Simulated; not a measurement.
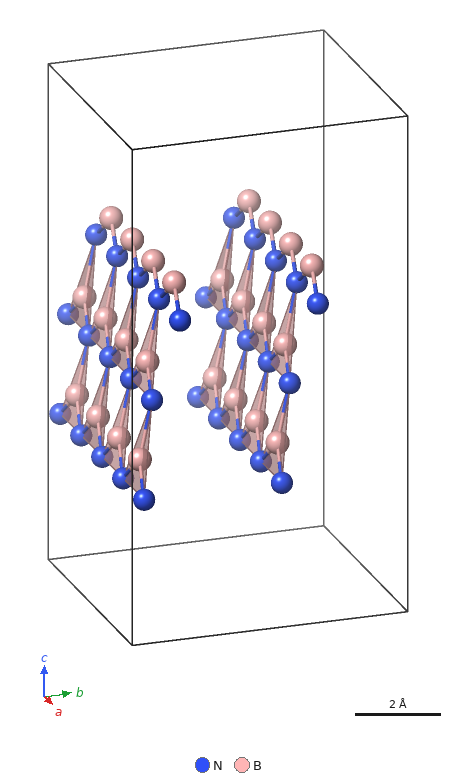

Fig. 1: The structure as given in the input (polyhedral view of the 2 × 2 repeat of the cell, with the vacuum cut short, seen slightly off an axis; polyhedra are completed across the faces of the cell).

**Run report: BN, single-point calculation (part 1 of 2)**

- system: BN (slab, 12 atoms in the cell)
- method: DFT PBEsol, scalar-relativistic, plane waves, PAW, PAW set soft_1, no spin polarisation

The structure derives from a Materials Project entry. Figures and captions count atoms from 1; the log counts them from 0 in places.

Input
```yaml
crystal:
  lattice:
    - [5.0071314706, 0.0, 0.0]
    - [-1.2517828676, 3.5612898572, 0.0]
    - [0.0, 0.0, 21.9321420569]
  atoms:
    - { symbol: "N", position: [0.0202165064, 0.0808660254, 0.1823807264] }
    - { symbol: "N", position: [0.5202165064, 0.0808660254, 0.1823807264] }
    - { symbol: B, position: [0.2806152919, 0.1224611675, 0.2146336107] }
    - { symbol: B, position: [0.7806152919, 0.1224611675, 0.2146336107] }
    - { symbol: "N", position: [0.3011040498, 0.2044161993, 0.2791809487] }
    - { symbol: "N", position: [0.8011040498, 0.2044161993, 0.2791809487] }
    - { symbol: B, position: [0.0610528324, 0.2442128595, 0.3095427818] }
    - { symbol: B, position: [0.5610528324, 0.2442128595, 0.3095427818] }
    - { symbol: "N", position: [0.0807328963, 0.3229493082, 0.377424369] }
    - { symbol: "N", position: [0.5807328963, 0.3229493082, 0.377424369] }
    - { symbol: B, position: [0.3384089333, 0.3536545198, 0.4072626392] }
    - { symbol: B, position: [0.8384089333, 0.3536545198, 0.4072626392] }
basis:
  ecutwfc: 420
kpoints:
  mp_grid: { grid: [6, 8, 1] }
hamiltonian:
  xc: pbesol
  pseudopotentials: { kind: paw, paw: { folder: soft_1 } }
scf:
  occupations: { method: gaussian, width: 0.05 }
output:
  forces: true
  eigenvalues: true
  write_density: true
  write_potential: true
  elf: true
  volumetric_format: npy
efield:
  axis: 3
  dipole_correction: true
  ramp_width: 0.04
```

Machine: 1 thread of Intel Xeon @ 2.90GHz (Ice Lake), 32 GiB of memory available, shared host.

Command:
```bash
dft run input.yaml --threads 1 --pin off --max-ram 3072MiB --backend cpu --events-out ev --progress --plain --runs-dir out
```

Output
```
Warning: [file] the record states the generating functional pbe (its physics header spells it `PBE`), which answers neither for hamiltonian.xc's functional nor for the pbesol family's — results may be inconsistent (PPs are generated against a specific XC)
Warning: [file] the record states the generating functional pbe (its physics header spells it `PBE`), which answers neither for hamiltonian.xc's functional nor for the pbesol family's — results may be inconsistent (PPs are generated against a specific XC)
Engine: dft, x86_64-unknown-linux-gnu
Pseudopotentials: kind: paw
Pseudopotential: N, paw, valence charge 5, recommended cutoff 420 eV (normal), [file]
Pseudopotential: B, paw, valence charge 3, recommended cutoff 420 eV (normal), [file]
Functional definition: PBEsol
  exchange = pbesol_x
  correlation = pbesol_c
Crystal: 12 atoms, lattice volume = 391.091 Å³
Basis set: ecut = 420 eV, 7675 PW (Γ), exchange–correlation on 72×54×300 points (8 copies of the dense FFT grid, shifted against one another)
Bands: 36, of which v1, the nominal top of the filled ones, is band 24 counted from 1 (23 counted from 0)
Symmetry: 2 space group operations
Space group: Cm (ITA 8), of the structure as read, at distance tolerance 7.3e-5 Å
k-points: 26 of 48 (time reversal used)
Non-local potential: N, projectors of the file, l = 0: 2, l = 1: 2, l = 2: 1
Non-local potential: B, projectors of the file, l = 0: 2, l = 1: 2, l = 2: 1
PAW form: soft (Blöchl's): semilocal exchange-correlation on the pseudo side does not see the compensation charge
PAW frozen core: N, regenerated for the run's functional, and the local potential with it (the file was generated under x = pbe(κ = 0.804, μ = 0.2195149727645171), c = pbe(β = 0.06672455060314922))
PAW frozen core: B, regenerated for the run's functional, and the local potential with it (the file was generated under x = pbe(κ = 0.804, μ = 0.2195149727645171), c = pbe(β = 0.06672455060314922))
PAW one-centre angular grid: N, 110 points (default); XC on 64 Gauss nodes
PAW one-centre angular grid: B, 110 points (default); XC on 64 Gauss nodes
Initial density: superposition of atomic densities (neutral atoms: chi_scale 0, normalization atom)
Initial wavefunctions: pseudopotential atomic-orbital guess
Functional: x = pbesol(κ = 0.804, μ = 0.12345679012345678), c = pbesol(β = 0.046)
SCF iter   1: F=—  HF=-3205.087943 eV  |F-HF|=—  |Δ(HF+E_count)|=         —  Δρ=9.51e-2  dr2=9.58e1  ethr=3.10e-3  p=-0.000 e·Å  D=-9.85e-8 V/Å  ΔV_dip=0.00 eV  dr2_dipole=2.39e1  V_vac-E_F(+/−)=8.48/8.48 eV  ⟨swp⟩=7.7  Hψ=5190  notcnv=0  defer=26
efield: sawtooth ramp at fractional position 0.7748 (placed from the atoms, in the widest stretch of the axis that holds none; the zero of the levels goes with the place), width 0.0400; the density the first Hamiltonian is built on has a dipole p = -0.000 e·Å; the dipole correction subtracts the counter field D = -9.85e-8 V/Å, which shifts the + side's vacuum level by +0.00 eV against the − side's; the planar-averaged density in the ramp window peaks in size at 2.9e-6 e/Å³
preconditioner: auto → Resta (q_TF=auto, 1.923 Å⁻¹)  ε∞=1.7  [insulator: Δε(μ)=3.111 eV  Ē_g=15.251 eV  σ=0.050 eV  W_gap=1.00  n_scr=50 (ndim 8)  ℏωp=13.0 eV  f_vac=0.619  D(μ)=0.00/eV (n_scr^D=0)  ε∞_Penn≈1.7  vacuum switching on, ρ_ref=1.7e-2 e/Å³]
SCF iter   2: F=—  HF=-3445.117523 eV  |F-HF|=—  |Δ(HF+E_count)|=    2.40e2  Δρ=2.70e-1  dr2=5.88e3  ethr=3.10e-3  p=3.250 e·Å  D=1.50e0 V/Å  ΔV_dip=-32.98 eV  dr2_dipole=4.44e3  V_vac-E_F(+/−)=-6.95/26.03 eV  ⟨swp⟩=25.8  Hψ=17081  notcnv=0  defer=171  recentre
preconditioner: auto → LDOS  [metal: Δε(μ)=0.013 eV  Ē_g=11.866 eV  σ=0.050 eV  W_gap=0.15  n_scr=50 (ndim 8)  ℏωp=12.5 eV  f_vac=0.634  D(μ)=18.37/eV (n_scr^D=180)  β→1.0]
SCF iter   3: F=—  HF=-3200.417203 eV  |F-HF|=—  |Δ(HF+E_count)|=    2.45e2  Δρ=8.07e-2  dr2=8.15e1  ethr=3.10e-3  p=0.070 e·Å  D=3.25e-2 V/Å  ΔV_dip=-0.71 eV  dr2_dipole=2.21e1  V_vac-E_F(+/−)=8.01/8.72 eV  ⟨swp⟩=11.1  Hψ=7790  notcnv=0  defer=143
SCF iter   4: F=—  HF=-3194.326092 eV  |F-HF|=—  |Δ(HF+E_count)|=    6.09e0  Δρ=6.22e-2  dr2=1.72e1  ethr=3.10e-3  p=0.142 e·Å  D=6.57e-2 V/Å  ΔV_dip=-1.44 eV  dr2_dipole=1.42e0  V_vac-E_F(+/−)=8.81/10.27 eV  ⟨swp⟩=5.7  Hψ=2016  notcnv=0  defer=162
SCF iter   5: F=—  HF=-3199.995761 eV  |F-HF|=—  |Δ(HF+E_count)|=    5.67e0  Δρ=9.99e-2  dr2=3.04e2  ethr=3.10e-3  p=0.445 e·Å  D=2.06e-1 V/Å  ΔV_dip=-4.52 eV  dr2_dipole=1.01e2  V_vac-E_F(+/−)=5.64/10.17 eV  ⟨swp⟩=7.1  Hψ=2954  notcnv=0  defer=153  recentre
SCF iter   6: F=—  HF=-3191.392429 eV  |F-HF|=—  |Δ(HF+E_count)|=    8.60e0  Δρ=4.04e-2  dr2=4.69e1  ethr=3.10e-3  p=0.255 e·Å  D=1.18e-1 V/Å  ΔV_dip=-2.59 eV  dr2_dipole=1.66e1  V_vac-E_F(+/−)=4.80/7.37 eV  ⟨swp⟩=6.3  Hψ=2424  notcnv=0  defer=165
SCF iter   7: F=—  HF=-3190.709674 eV  |F-HF|=—  |Δ(HF+E_count)|=   6.83e-1  Δρ=3.24e-2  dr2=2.29e1  ethr=3.10e-3  p=0.299 e·Å  D=1.38e-1 V/Å  ΔV_dip=-3.04 eV  dr2_dipole=7.88e0  V_vac-E_F(+/−)=4.11/7.13 eV  ⟨swp⟩=5.2  Hψ=2018  notcnv=0  defer=138
SCF iter   8: F=—  HF=-3191.442878 eV  |F-HF|=—  |Δ(HF+E_count)|=   7.33e-1  Δρ=3.60e-2  dr2=4.89e1  ethr=3.10e-3  p=0.314 e·Å  D=1.45e-1 V/Å  ΔV_dip=-3.18 eV  dr2_dipole=1.72e1  V_vac-E_F(+/−)=3.96/7.13 eV  ⟨swp⟩=3.7  Hψ=1237  notcnv=0  defer=130
SCF iter   9: F=—  HF=-3189.724591 eV  |F-HF|=—  |Δ(HF+E_count)|=    1.72e0  Δρ=2.06e-2  dr2=1.31e1  ethr=3.10e-3  p=0.359 e·Å  D=1.66e-1 V/Å  ΔV_dip=-3.64 eV  dr2_dipole=4.80e0  V_vac-E_F(+/−)=4.90/8.55 eV  ⟨swp⟩=4.6  Hψ=1649  notcnv=0  defer=143
SCF iter  10: F=—  HF=-3189.612183 eV  |F-HF|=—  |Δ(HF+E_count)|=   1.12e-1  Δρ=1.67e-2  dr2=1.77e0  ethr=3.10e-3  p=0.336 e·Å  D=1.56e-1 V/Å  ΔV_dip=-3.41 eV  dr2_dipole=4.82e-1  V_vac-E_F(+/−)=4.77/8.18 eV  ⟨swp⟩=4.6  Hψ=1679  notcnv=0  defer=110
SCF iter  11: F=—  HF=-3189.519013 eV  |F-HF|=—  |Δ(HF+E_count)|=   9.32e-2  Δρ=9.25e-3  dr2=3.90e-1  ethr=3.10e-3  p=0.355 e·Å  D=1.64e-1 V/Å  ΔV_dip=-3.60 eV  dr2_dipole=7.21e-2  V_vac-E_F(+/−)=4.73/8.34 eV  ⟨swp⟩=2.4  Hψ=945  notcnv=0  defer=110
SCF iter  12: F=—  HF=-3189.484063 eV  |F-HF|=—  |Δ(HF+E_count)|=   3.50e-2  Δρ=3.55e-3  dr2=3.54e-1  ethr=8.13e-4  p=0.360 e·Å  D=1.66e-1 V/Å  ΔV_dip=-3.65 eV  dr2_dipole=1.46e-1  V_vac-E_F(+/−)=4.81/8.46 eV  ⟨swp⟩=3.5  Hψ=1337  notcnv=0  defer=126
SCF iter  13: F=—  HF=-3189.475815 eV  |F-HF|=—  |Δ(HF+E_count)|=   8.25e-3  Δρ=1.59e-3  dr2=2.34e-2  ethr=7.36e-4  p=0.332 e·Å  D=1.54e-1 V/Å  ΔV_dip=-3.37 eV  dr2_dipole=7.39e-3  V_vac-E_F(+/−)=5.06/8.43 eV  ⟨swp⟩=1.9  Hψ=927  notcnv=0  defer=119
SCF iter  14: F=—  HF=-3189.475447 eV  |F-HF|=—  |Δ(HF+E_count)|=   3.69e-4  Δρ=1.07e-3  dr2=4.95e-3  ethr=4.87e-5  p=0.326 e·Å  D=1.51e-1 V/Å  ΔV_dip=-3.31 eV  dr2_dipole=9.25e-4  V_vac-E_F(+/−)=5.11/8.42 eV  ⟨swp⟩=3.1  Hψ=1016  notcnv=0  defer=130
SCF iter  15: F=—  HF=-3189.475254 eV  |F-HF|=—  |Δ(HF+E_count)|=   1.93e-4  Δρ=5.32e-4  dr2=1.35e-3  ethr=1.03e-5  p=0.326 e·Å  D=1.51e-1 V/Å  ΔV_dip=-3.30 eV  dr2_dipole=2.55e-4  V_vac-E_F(+/−)=5.12/8.42 eV  ⟨swp⟩=2.9  Hψ=1101  notcnv=0  defer=129
SCF iter  16: F=—  HF=-3189.475181 eV  |F-HF|=—  |Δ(HF+E_count)|=   7.28e-5  Δρ=1.34e-4  dr2=1.45e-4  ethr=2.81e-6  p=0.325 e·Å  D=1.50e-1 V/Å  ΔV_dip=-3.30 eV  dr2_dipole=4.15e-5  V_vac-E_F(+/−)=5.13/8.43 eV  ⟨swp⟩=3.1  Hψ=1220  notcnv=0  defer=126
SCF iter  17: F=—  HF=-3189.475196 eV  |F-HF|=—  |Δ(HF+E_count)|=   1.52e-5  Δρ=6.98e-5  dr2=1.13e-4  ethr=3.02e-7  p=0.324 e·Å  D=1.50e-1 V/Å  ΔV_dip=-3.29 eV  dr2_dipole=3.88e-5  V_vac-E_F(+/−)=5.14/8.43 eV  ⟨swp⟩=2.4  Hψ=1186  notcnv=0  defer=126
SCF iter  18: F=—  HF=-3189.475196 eV  |F-HF|=—  |Δ(HF+E_count)|=   1.39e-7  Δρ=1.92e-5  dr2=2.00e-6  ethr=2.34e-7  p=0.324 e·Å  D=1.50e-1 V/Å  ΔV_dip=-3.29 eV  dr2_dipole=1.69e-7  V_vac-E_F(+/−)=5.14/8.43 eV  ⟨swp⟩=1.4  Hψ=842  notcnv=0  defer=124
SCF iter  19: F=—  HF=-3189.475248 eV  |F-HF|=—  |Δ(HF+E_count)|=   5.17e-5  Δρ=6.62e-6  dr2=4.28e-7  ethr=4.18e-9  p=0.324 e·Å  D=1.50e-1 V/Å  ΔV_dip=-3.29 eV  dr2_dipole=6.85e-8  V_vac-E_F(+/−)=5.14/8.43 eV  ⟨swp⟩=2.5  Hψ=1444  notcnv=0  defer=123
SCF iter  20: F=-3189.475248 eV  HF=-3189.475248 eV  |F-HF|=9.25e-8  |Δ(HF+E_count)|=   5.20e-7  Δρ=2.38e-6  dr2=3.31e-8  ethr=2.08e-10  p=0.324 e·Å  D=1.50e-1 V/Å  ΔV_dip=-3.29 eV  dr2_dipole=2.75e-9  V_vac-E_F(+/−)=5.14/8.43 eV  ⟨swp⟩=27.8  Hψ=10857  notcnv=0
SCF 1 converged in 20 iterations: F = -3189.475248 eV  dr2 = 3.31e-8
  greatest PAW one-centre occupation: 0.816 electrons in one spin orbital (limit 2), on the N atom at site 1 (counted from 0), in its partial waves of l = 0
```

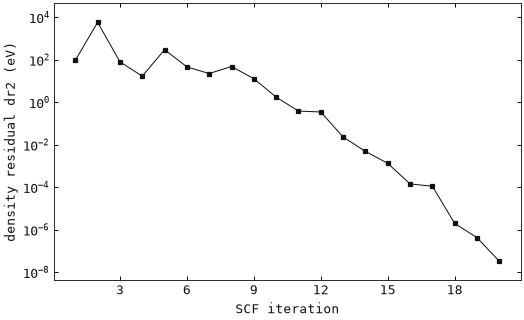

Fig. 2: Convergence of the self-consistent field: density residual dr2 against the SCF iteration. The residual falls unevenly and jumps up by a factor of two or more 3 times on the way down.

The PBEsol single point behind this (12 atoms in its input) took 91 s of wall time on one thread of Intel Xeon Platinum 8375C (Ice Lake). The machine was shared with other jobs. The program was a development build.
